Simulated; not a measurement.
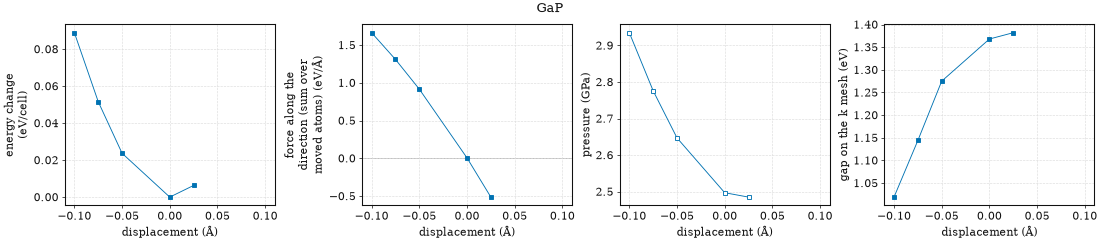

Plotted: energy change, force along the direction (sum over moved atoms), pressure and gap on the k mesh against displacement for GaP, space group P6_3mc (No. 186).

The given structure:
```xyz
4
Lattice="3.8417 0.0000 0.0000 -1.9209 3.3270 0.0000 0.0000 0.0000 6.3329" Properties=species:S:1:pos:R:3 pbc="T T T"
Ga    1.9209    1.1090    3.1668
Ga    0.0000    2.2180    0.0003
P     1.9209    1.1090    5.5346
P     0.0000    2.2180    2.3682
```

Computed with an electronic-structure code: all atoms of one element of a crystal moved along a line, all else fixed, by plane-wave density functional theory with PAW datasets, free energies less that of the undisturbed cell, pressure positive in compression; scalar-relativistic. Level: PBE, no spin polarisation.

- wave cutoff: 420 eV
- k mesh: 9×9×4
- occupations: Gaussian
- smearing width: 0.05 eV
- k shift: (0, 0, 0) (mesh steps)
- start: as given
- moved element: Ga
- direction: (0, 0, 1) (Cartesian unit vector)

The points at displacement 0.075 Å and 0.100 Å are left out of the plot. What values does the calculation give there?

| displacement (Å) | energy change (eV/cell) | force along the direction (sum over moved atoms) (eV/Å) | pressure (GPa) | gap on the k mesh (eV) |
| --- | --- | --- | --- | --- |
| 0.075 | 0.0605 | −1.69 | 2.611 | 1.414 |
| 0.100 | 0.1108 | −2.35 | 2.759 | 1.415 |

Note: odd k mesh can miss points on the zone edge; reference crystal is not relaxed.

Timing: 7 of the runs behind this (PBE single point; inputs of 4 atoms) took 5.7 to 8.6 s of wall time each (median 5.8 s), on one thread (processor not recorded). Launch command: `dft run input.yaml --threads 1 --pin off --max-ram 1228MiB --backend cpu --events-out ev --progress --plain --runs-dir out`. The program was a development build.
